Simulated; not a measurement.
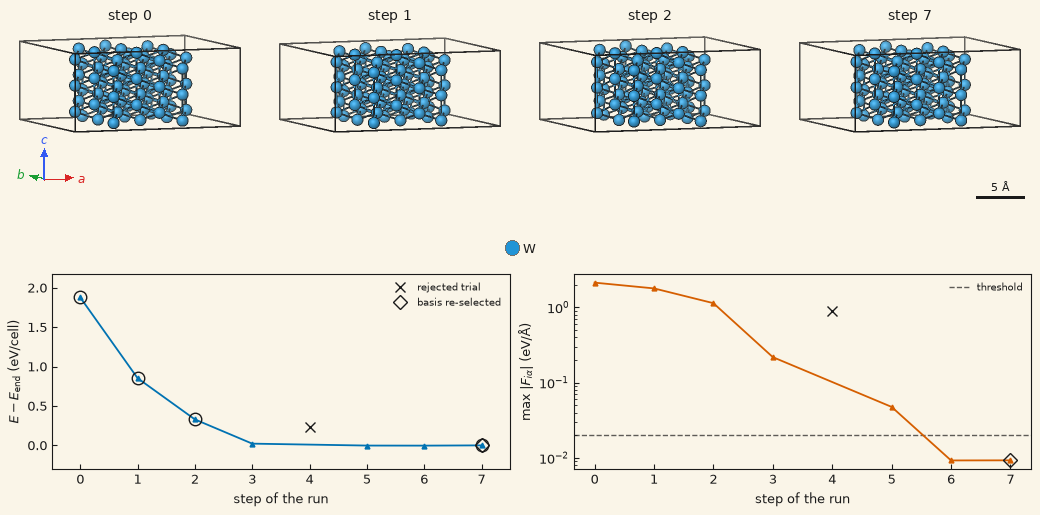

Frames of a relaxation of a wire of composition W, marked on the history of the run. Style: ball-and-stick. Shown: the 3 repeat of the cell, with the vacuum cut short (origin shifted), from a free direction.

Case: wire along [1 1 1], 23 atoms a period.

Computed with DFT PBE, scalar-relativistic, plane waves, PAW. Settings: plane-wave cutoff 420 eV; k-point mesh 1 × 1 × 19; occupations gaussian; smearing width 0.05 eV; no spin polarisation; cell relaxed at fixed a, b, alpha, beta, gamma; force threshold 0.02 eV/Å; at most 45 steps.

**Describe the path.**

The largest move relative to the centre of the atoms is that of a W atom, 0.20 Å. Along the periodic axis the drawn cell goes c 8.271 → 8.100 Å (−2.1 %). Among the contacts that change: W–W 2.757 → 2.563 Å, W–W 3.184 → 3.021 Å, W–W 2.757 → 2.596 Å, W–W 3.184 → 3.049 Å. Among the angles between lasting bonds that change: W–W–W 109.5° → 113.4°, W–W–W 70.5° → 74.4°, W–W–W 180.0° → 176.1°. The energy falls by 1.877 eV per cell of the calculation in 5 accepted moves (7 points after the start). The largest force component goes from 2.1 to 0.0093 eV/Å. The line search rejected the trial step at point 4 of the run, counted from 0. At 1 point the geometry stayed and the basis and grid were re-selected for the new cell (energy shift of 3.2 meV per cell of the calculation at most each time). Energy changes below include the shifts from bases selected anew. From step 0 to 1: W atoms move most (0.19 Å), energy −1.024 eV per cell of the calculation. From step 1 to 2: a W atom moves most (0.19 Å), energy −0.524 eV per cell of the calculation. From step 2 to 7: W atoms move most (0.11 Å), energy −0.329 eV per cell of the calculation.

```tsv
step	E − E(0), meV/atom	largest force component, eV/Å	note
0	0.00	2.1344	
1	-44.54	1.7897	
2	-67.30	1.1391	
3	-80.67	0.2187	
4	-71.33	0.8900	rejected
5	-81.73	0.0477	
6	-81.76	0.0093	
7	-81.62	0.0093	same geometry, new basis
```

Time and hardware: the PBE cell relaxation behind this (23 atoms in its input) took 21 min on 4 threads of Arm Neoverse V2, with a peak memory of 4.3 GiB. The command was `dft run input.yaml --threads 4 --pin off --max-ram 11264MiB --backend cpu --events-out ev --progress --plain --runs-dir out`. The host was shared, and the program was a development build.
